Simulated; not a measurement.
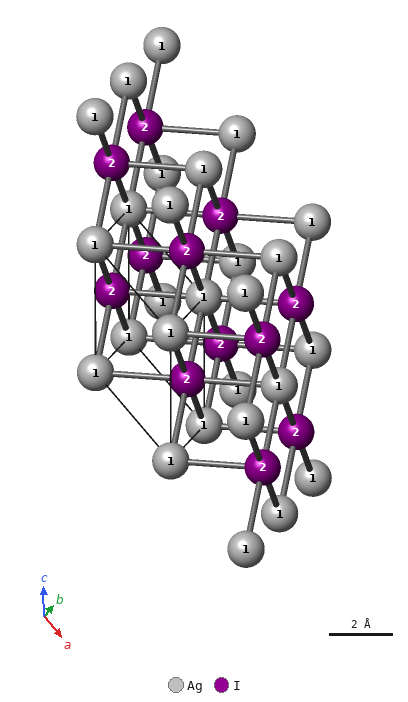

Figure 1. The input geometry (ball-and-stick view of the reduced cell, repeated 2 × 2 × 2, seen slightly off an axis; atoms are numbered from 1 in the order of the input). Near neighbours in the crystal (not all of them lie inside the picture): Ag has 6 I at 3.00 to 3.03 Å; I has 6 Ag at 3.00 to 3.03 Å.

## Run report: AgI, band-structure calculation

- system: AgI (I4/mmm, 2 atoms in the cell)
- method: DFT, PBEsol, all-electron LAPW, scalar-relativistic, no spin polarisation

The structure derives from an entry of the Crystallography Open Database. It belongs to a series of runs on one base structure; here: zz strain of -1 %. Figures and captions count atoms from 1; the log counts them from 0 in places.

Output
```
LAPW: plane waves up to 8.020 Å⁻¹, error target 2.5e-4 eV per atom; small_component_spin mean_spin; Ag in spheres of 1.524 Å, 19 of its electrons in bands, Dirac shells []; I in spheres of 1.480 Å, 25 of its electrons in bands, Dirac shells [] (how accurate: hamiltonian.pseudopotentials.lapw.basis_error, Limitations)
Engine: dft, aarch64-unknown-linux-gnu
Pseudopotentials: kind: all_electron
Pseudopotential: Ag, LAPW, valence charge 19, lapw/all_electron/scalar/gaussian/Ag, Koelling and Harmon's equation, gaussian nucleus
Pseudopotential: I, LAPW, valence charge 25, lapw/all_electron/scalar/gaussian/I, Koelling and Harmon's equation, gaussian nucleus
Functional definition: PBEsol
  exchange = pbesol_x
  correlation = pbesol_c
Crystal: 2 atoms, lattice volume = 55.271 Å³
Basis set: ecut = 245.03530227949855 eV, 515 PW (Γ), exchange–correlation at level 2
Bands: 27, of which v1, the nominal top of the filled ones, is band 22 counted from 1 (21 counted from 0)
Symmetry: 16 space group operations
Space group: I4/mmm (ITA 139), of the structure as read, at distance tolerance 3.8e-5 Å
k-points: 59 of 512
Non-local potential: Ag, projectors of the file, none
Non-local potential: I, projectors of the file, none
Initial density: superposition of atomic densities (chi_scale 0.1, normalization cell, long waves kept (reshape's long-wave potential 0.00 eV rms))
Initial wavefunctions: plane waves of lowest kinetic energy (no species holds an atomic orbital)
Functional: x = pbesol(κ = 0.804, μ = 0.12345679012345678), c = pbesol(β = 0.046)
iter 1 solved again at ethr=2.56e-4 eV; its pass at ethr=1.00e-1 eV (dr2=1.13e-1 eV) is discarded
SCF iter   1: F=—  HF=-338149.681965 eV  |F-HF|=—  |Δ(HF+E_count)|=         —  Δρ=1.04e-2  dr2=1.13e-1  ethr=2.56e-4  ⟨swp⟩=3.0  Hψ=10613  notcnv=0
preconditioner: auto → none  [insulator: Δε(μ)=0.395 eV  Ē_g=10.145 eV  σ=0.020 eV  W_gap=1.00  n_scr=14 (ndim 8)  ℏωp=21.2 eV  f_vac=0.066  D(μ)=0.00/eV (n_scr^D=0)  ε∞_Penn≈5.4]
iter 2 solved again at ethr=1.25e-5 eV; its pass at ethr=2.56e-4 eV (dr2=5.49e-3 eV) is discarded
SCF iter   2: F=—  HF=-338149.612434 eV  |F-HF|=—  |Δ(HF+E_count)|=   6.95e-2  Δρ=2.96e-3  dr2=5.49e-3  ethr=1.25e-5  ⟨swp⟩=2.0  Hψ=8557  notcnv=0
SCF iter   3: F=—  HF=-338149.577862 eV  |F-HF|=—  |Δ(HF+E_count)|=   3.46e-2  Δρ=2.21e-3  dr2=2.48e-3  ethr=1.25e-5  ⟨swp⟩=3.0  Hψ=5298  notcnv=0
SCF iter   4: F=—  HF=-338149.577255 eV  |F-HF|=—  |Δ(HF+E_count)|=   6.06e-4  Δρ=4.92e-4  dr2=9.53e-5  ethr=5.64e-6  ⟨swp⟩=2.0  Hψ=4620  notcnv=0
SCF iter   5: F=—  HF=-338149.577294 eV  |F-HF|=—  |Δ(HF+E_count)|=   3.85e-5  Δρ=5.88e-5  dr2=1.63e-6  ethr=2.17e-7  ⟨swp⟩=2.1  Hψ=4614  notcnv=0
SCF iter   6: F=—  HF=-338149.577294 eV  |F-HF|=—  |Δ(HF+E_count)|=   3.76e-7  Δρ=1.05e-5  dr2=7.93e-8  ethr=3.71e-9  ⟨swp⟩=2.2  Hψ=4616  notcnv=0
SCF iter   7: F=-338149.577294 eV  HF=-338149.577294 eV  |F-HF|=2.04e-9  |Δ(HF+E_count)|=   1.42e-8  Δρ=1.30e-6  dr2=7.35e-10  ethr=1.80e-10  ⟨swp⟩=2.7  Hψ=4684  notcnv=0
SCF 1 converged in 7 iterations: F = -338149.577294 eV  dr2 = 7.35e-10
NSCF: frozen V_eff on 41 k-points
SCF converged after 7 iterations
Free energy (F): -338149.577294 eV
Harris-Foulkes:  -338149.577294 eV  (|F-HF|=2.04e-9)
Internal energy: -338149.577294 eV  (E = F + TS)
E sigma→0 (E₀):  -338149.577294 eV
Entropy (-TS):   -0.000000 eV (-0.000 meV/atom)
Fermi energy:    11.601748 eV
--- Per-component energies (eV) ---
  E_band       = -1610.593768
  E_kinetic    = 356005.049570
  E_xc         = -8856.382199
  E_electrostatic = -685298.244665  (all electrons and nuclei)
  E_smearing   = -0.000000  (= −TS)
  E_closure    = 0.000000  (closes the sum)
  E_atoms      = -338144.261270  (free atoms, spherical and without spin; not in F)
  Σ components = -338149.577294   (vs F -338149.577294, Δ=0.00e0)
  Basis errors (estimates in eV, not in F): energy 9.7e-5 per atom: plane waves 8.8e-5 (4.8e-5 summed), levels above the bands 1.5e-188, relativity 3.0e-9, radial functions 8.8e-6, core shells 1.1e-7; eigenvalues (radial functions only) 5.3e-7; not estimated: angular momenta, meshes, grids; target (lapw.basis_error) 2.5e-4; muffin-tin radii Ag 1.524 Å, I 1.480 Å
--- Forces (eV/Å), atoms counted from 1 ---
  atom   1  Ag     0.00000000     0.00000000     0.00000000
  atom   2  I     -0.00000000    -0.00000000     0.00000000
  max |Σ_I F_I| component: 5.82e-30 eV/Å
--- Stress (GPa, compression-positive) ---
       -1.406238       0.000000       0.000000
        0.000000      -1.406238       0.000000
        0.000000       0.000000      -1.100497
  P = ⅓ Tr σ = -1.3043 GPa (-13.043 kbar)
--- Band table (eV; the first three rows and the last of 59) ---
  k-point 0: bands = ["-163.5329", "-110.5998", "-110.5956", "-110.5956", "-79.2719", "-42.8160", "-42.8126", "-42.8126", "-33.5123", "-33.5094", "-33.5094", "-33.5072", "-33.5057", "-1.8642", "7.9596", "7.9708", "8.0049", "8.0049", "8.0274", "9.8716", "9.9128", "9.9128", "12.2500", "19.4414", "19.4414", "19.4769", "20.2707"]
  k-point 1: bands = ["-163.5329", "-110.5998", "-110.5956", "-110.5956", "-79.2719", "-42.8161", "-42.8127", "-42.8126", "-33.5123", "-33.5093", "-33.5093", "-33.5071", "-33.5056", "-1.7801", "7.7588", "7.7760", "7.8797", "8.0358", "8.0484", "9.1685", "10.1558", "10.1677", "13.1643", "18.2798", "19.0348", "19.1349", "20.1909"]
  k-point 2: bands = ["-163.5329", "-110.5998", "-110.5956", "-110.5956", "-79.2719", "-42.8162", "-42.8129", "-42.8127", "-33.5122", "-33.5092", "-33.5092", "-33.5070", "-33.5055", "-1.5622", "7.1686", "7.3921", "7.4159", "8.1210", "8.1283", "8.6270", "10.6781", "10.6959", "14.3421", "17.3267", "17.8085", "17.9308", "20.1712"]
  k-point 58: bands = ["-163.5329", "-110.5998", "-110.5956", "-110.5956", "-79.2719", "-42.8167", "-42.8129", "-42.8129", "-33.5125", "-33.5087", "-33.5087", "-33.5068", "-33.5059", "-1.1406", "7.0410", "7.8028", "8.1050", "8.3372", "8.3372", "8.5443", "8.7043", "8.7043", "11.7990", "16.7122", "20.7412", "21.2553", "21.2553"]
```

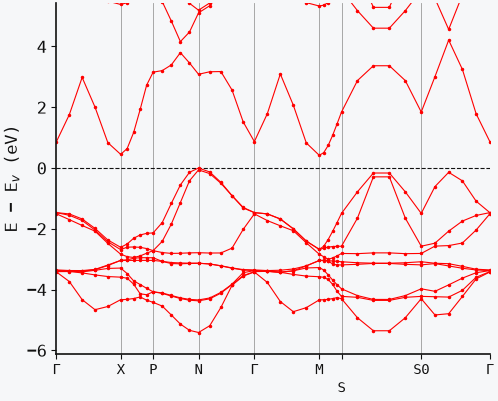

Figure 2. Band structure along Γ–X–P–N–Γ–M–S–S0–Γ, with energies from the valence-band top. There is a gap of 0.42 eV on this path, indirect, from N to M.

The run was set up as follows.

The input
```yaml
crystal:
  lattice:
    - [0.0, 3.0335, 3.003165]
    - [3.0335, 0.0, 3.003165]
    - [3.0335, 3.0335, 0.0]
  atoms:
    - { symbol: Ag, position: [0.0, 0.0, 0.0] }
    - { symbol: I, position: [0.5, 0.5, 0.5] }
kpoints:
  mp_grid: { grid: [8, 8, 8] }
  band_path:
    path:
      - [0.0, 0.0, 0.0]
      - [0.0, 0.5, 0.5]
      - [0.25, 0.75, 0.5]
      - [0.0, 0.5, 0.0]
      - [0.0, 0.0, 0.0]
      - [0.5, 0.5, 0.0]
      - [0.3775380063, 0.6224619937, 0.0]
      - [-0.3775380063, 0.3775380063, 0.0]
      - [0.0, 0.0, 0.0]
    npoints: 5
scf:
  occupations: { method: fermi_dirac, width: 0.02 }
hamiltonian:
  xc: pbesol
  pseudopotentials: { kind: all_electron, lapw: { basis_error: 0.00025 } }
output:
  forces: true
  stress: true
  eigenvalues: true
```

Command:
```bash
dft run input.yaml --threads 1 --pin off --max-ram 3072MiB --backend cpu --events-out ev --progress --plain --runs-dir out
```

Summary

| quantity | value |
| --- | --- |
| outcome | converged |
| space group (tolerance 0.01 Å) | I4/mmm (139) |
| electrons in bands | 44 |
| free energy | −338149.5773 eV |
| Fermi energy | 11.602 eV |
| pressure | −1.30 GPa |
| electronic character | gap of 0.42 eV |
| largest force (length of the vector) | under 0.001 eV/Å |
| hardware | 1 thread of Arm Neoverse V2, 112 GiB of memory available, shared host |
| wall time | 21 s |
| peak memory | 0.45 GiB |

Remarks

Spin-orbit coupling is left out, which matters for I.
